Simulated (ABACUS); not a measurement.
**Energy of Ni along an even scaling of the cell**

System: Ni (Fm-3m, 1 atom in the cell).
Method: Kohn-Sham DFT of a periodic cell, PBE, PseudoDojo NC SR 0.4.1 PBE standard, spin-polarised (ABACUS 3.10.1).

The 7 runs differ only in the geometry, by an even scaling of the cell at fixed fractional positions. The structure derives from a Materials Project entry.

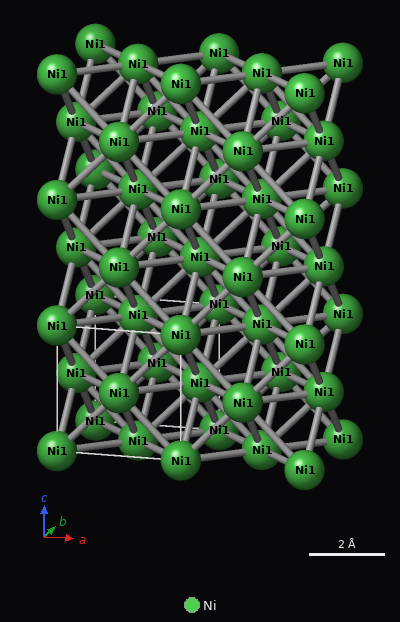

Figure 1. The structure of run 4 (ball-and-stick view of the cell 4 times as large as that of the calculation, set on its symmetry axes, repeated 2 × 1 × 3, seen slightly off an axis; atoms are numbered from 1 in the order of the input).

## Input file of run 4
```
INPUT_PARAMETERS
suffix              Ni
calculation         scf
basis_type          lcao
pseudo_dir          ./
orbital_dir         ./
symmetry            1
dft_functional      pbe
ecutwfc             100
pseudo_rcut         10
nspin               2
nbands              14
ks_solver           genelpa
smearing_method     fd
smearing_sigma      0.00367493
scf_thr             1e-07
scf_nmax            100
mixing_type         broyden
mixing_beta         0.4
cal_force           1
cal_stress          1
out_mul             1
```

## File STRU of run 4
```
ATOMIC_SPECIES
Ni 58.6934 Ni.upf

NUMERICAL_ORBITAL
Ni_confined-atom_7au_4s3p3d1f.orb

LATTICE_CONSTANT
1.8897261246

LATTICE_VECTORS
0.0000000000 1.7375729330 1.7375729330
1.7375729330 0.0000000000 1.7375729330
1.7375729330 1.7375729330 0.0000000000

ATOMIC_POSITIONS
Direct

Ni
0.0
1
0.0000000000 0.0000000000 0.0000000000 1 1 1 mag 1
```

## File KPT of run 4
```
K_POINTS
0
Gamma
13 13 13 0 0 0
```

Command:
```bash
OMP_NUM_THREADS=1 mpirun -np 4 abacus > log
```

Lattice vectors (Å) and fractional positions of run 4:
```
   0.000000    1.737573    1.737573
   1.737573    0.000000    1.737573
   1.737573    1.737573    0.000000
Ni  0.000000  0.000000  0.000000
```

Run 3 differs from it as follows:
```diff
-0.0000000000 1.7375729330 1.7375729330
-1.7375729330 0.0000000000 1.7375729330
-1.7375729330 1.7375729330 0.0000000000
+0.0000000000 1.7259110183 1.7259110183
+1.7259110183 0.0000000000 1.7259110183
+1.7259110183 1.7259110183 0.0000000000
```

## Results, with one run withheld

| run | volume per atom (Å³) | free energy per atom, from the lowest run given (meV) | pressure (GPa) |
| --- | --- | --- | --- |
| 1 | 9.862 | 79.69 | 26.39 |
| 2 | 10.072 | 49.27 | 19.97 |
| 3 | 10.282 | ? | ? |
| 4 | 10.492 | 11.86 | 9.05 |
| 5 | 10.702 | 3.06 | 4.45 |
| 6 | 10.912 | 0.00 | 0.32 |
| 7 | 11.122 | 1.95 | −3.32 |

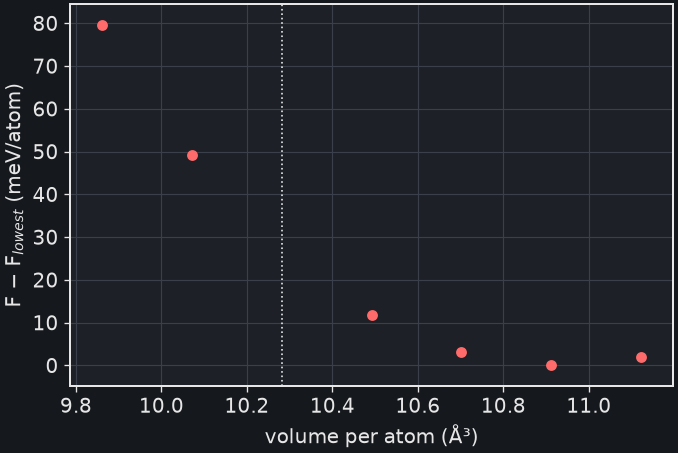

Figure 2. Free energy per atom of the runs given; the dotted line marks run 3.

Estimate the energy of run 3 from the others.

A cubic polynomial in V^(−2/3) (the Birch–Murnaghan form), fitted to the 6 runs given, misses them by at most 0.02 meV per atom. With x = V^(−2/3) − 0.20840 Å⁻², it reads F = 10.78 + 4048.4 x + 3.8476e+05 x² + 1.038e+06 x³ (meV per atom). At run 3 it gives 26.97 meV per atom, and the run itself gives 27.00. The slope of the fit gives a pressure −dF/dV of 14.18 GPa there, and the run prints 14.17 GPa. The fit has its minimum at 10.932 Å³ per atom, where V d²F/dV² gives 198 GPa: the bulk modulus at this level, since symmetry fixes the shape and the positions.

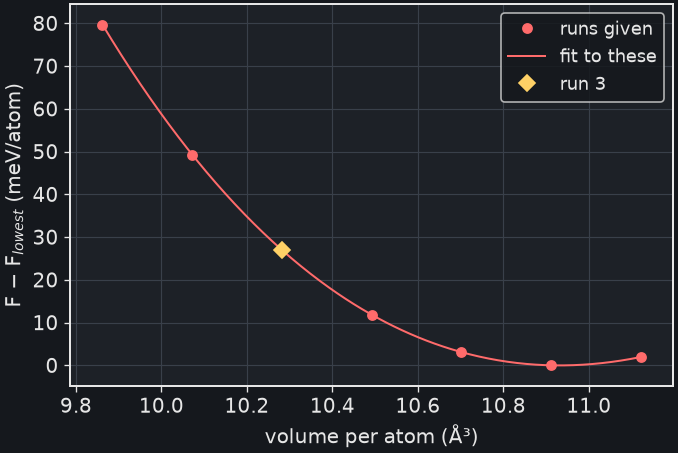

Figure 3. The fit and the withheld run.

## Some lines of the output (run 3)
```
[...]
 E_Fermi        1.4673501267         19.9643226839
 E_Fermi        1.4678757684         19.9714744059
 E_Fermi        1.4679373951         19.9723128804
 E_Fermi        1.4678592945         19.9712502673
 E_Fermi        1.4678742997         19.9714544231
 E_Fermi        1.4678761369         19.9714794206
 E_Fermi        1.4678753895         19.9714692508
 E_Fermi        1.4678753057         19.9714681110
 E_KS(sigma->0) -335.5771315004      -4565.7611069006
 E_Fermi        1.4678753164         19.9714682567
 final etot is -4565.7673346 eV
 EFERMI = 19.971468257 eV
 TOTAL-PRESSURE: 141.717485 KBAR
 !FINAL_ETOT_IS -4565.7673346446581490 eV
```

Notes: Points of doubt noted for this run: home made orbitals.

Wall-clock times: PBE single point, 23 s; PBE equation of state (6 runs), 19 to 27 s each. They ran on 4 MPI ranks of AMD EPYC 7B13 (Zen 3). Each time covers all that its run computed. The hosts were shared with other jobs, which can slow a run.
